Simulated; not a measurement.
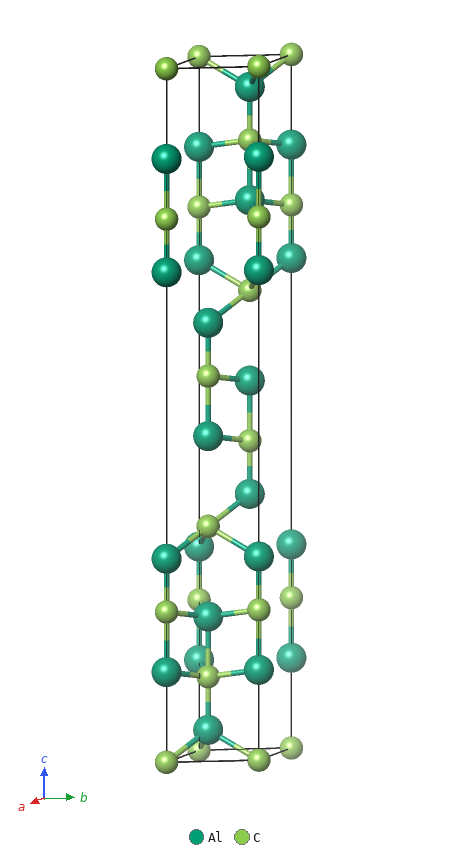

Drawn in the ball-and-stick manner and seen slightly off an axis. Lines trace the edges of the conventional unit cell.

Al$_{4}$C$_{3}$, space group R-3m (No. 166), a = 3.337 Å, b = 3.337 Å, c = 24.947 Å, α = 90.00°, β = 90.00°, γ = 120.00°. The structure was taken from a structure listed in the Materials Project. Earlier steps of the study may have refined or changed the cell and positions. An electronic-structure calculation with the program was run on it.

This one geometry was computed with an electronic-structure code (DFT, plane waves, PAW) at four levels of theory: HSE06, r2SCAN, PBE0 and PBE. It was relaxed beforehand with r2SCAN.

Question: Which level gives the highest pressure at this volume, and what does that say about its equilibrium volume?

Answer: Highest: PBE (2.9 GPa), which points to the largest equilibrium volume. Lowest, with the smallest volume: HSE06 (-0.6 GPa) and PBE0 (-0.8 GPa). Levels within 0.5 GPa of each other can't be told apart.

Question: How does the band gap change with the level of theory?

Answer: PBE: a gap of 1.34 eV, indirect; r2SCAN: a gap of 1.70 eV, indirect; HSE06: a gap of 2.16 eV, indirect; PBE0: a gap of 2.86 eV, indirect.

Question: Collect the results in a table.

Answer:
| level | cutoff (eV) | k-mesh of the run's cell | gap (eV) | pressure (GPa) |
| --- | --- | --- | --- | --- |
| HSE06 | 420 | 6×6×6 | 2.16 | -0.6 |
| r2SCAN | 500 | 8×8×8 | 1.70 | 0.0 |
| PBE0 | 420 | 6×6×6 | 2.86 | -0.8 |
| PBE | 420 | 8×8×8 | 1.34 | 2.9 |

Gaps are taken on the k-mesh or band path of each run.

Wall time of the runs with 7 atoms in the input: PBE band structure, 2.5 s; r2SCAN single point, 4.8 s; PBE0 single point, 1.7 min; HSE06 single point, 1.8 min. They ran on 4 threads of Arm Neoverse V1. Launch command: `dft run input.yaml --threads 4 --pin off --max-ram 5529MiB --backend cpu --events-out ev --progress --plain --runs-dir out`. The times give a sense of scale, and aren't a controlled comparison. The hosts were shared, and the program was a development build.
